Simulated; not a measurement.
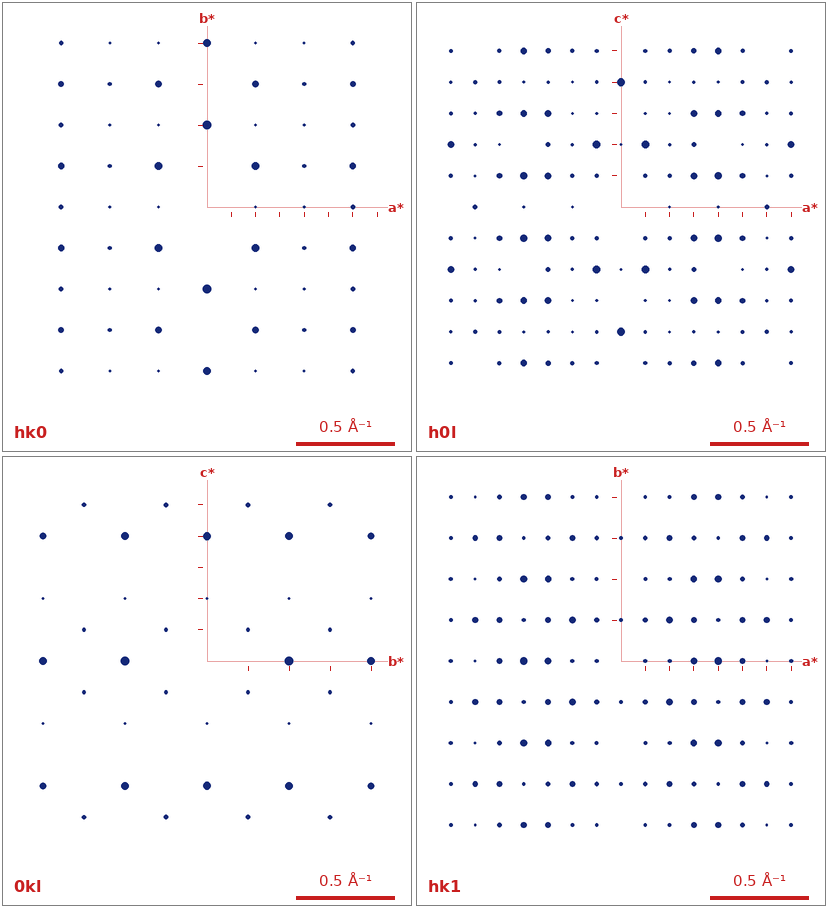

Simulated precession-type sections (X-rays; kinematic intensities, B = 0.5 Å²). The ticks mark integer indices of the conventional cell.

The compound is EuAg. Structure: the input geometry of an electronic-structure calculation (not necessarily at equilibrium).

Read the reciprocal cell and give the direct cell.

Answer. a* = 0.124, b* = 0.210, c* = 0.160 Å⁻¹; the cell is orthorhombic with a = 8.04 Å, b = 4.76 Å, c = 6.26 Å.

List the systematic absences.

Answer. Reflections are present only under these conditions. hkl: no condition; hk0: h = 2n; h0l: no condition; 0kl: k + l = 2n; h00: h = 2n; 0k0: k = 2n; 00l: l = 2n. The lattice is primitive (P). A few very weak reflections are below the display threshold.

Which space groups fit?

Answer. The intensities have Laue symmetry mmm (the hk0 layer shows 2mm, hk1 shows 2mm). With these conditions the candidates are Pn2_1a (No. 33), Pnma (No. 62) (symbols for these axes; some are non-standard settings). Diffraction geometry alone does not choose among them; the structure has Pnma.

The run behind this (8 atoms in its input) needed 32 s of wall time on 2 threads (processor not recorded). The program was a development build.
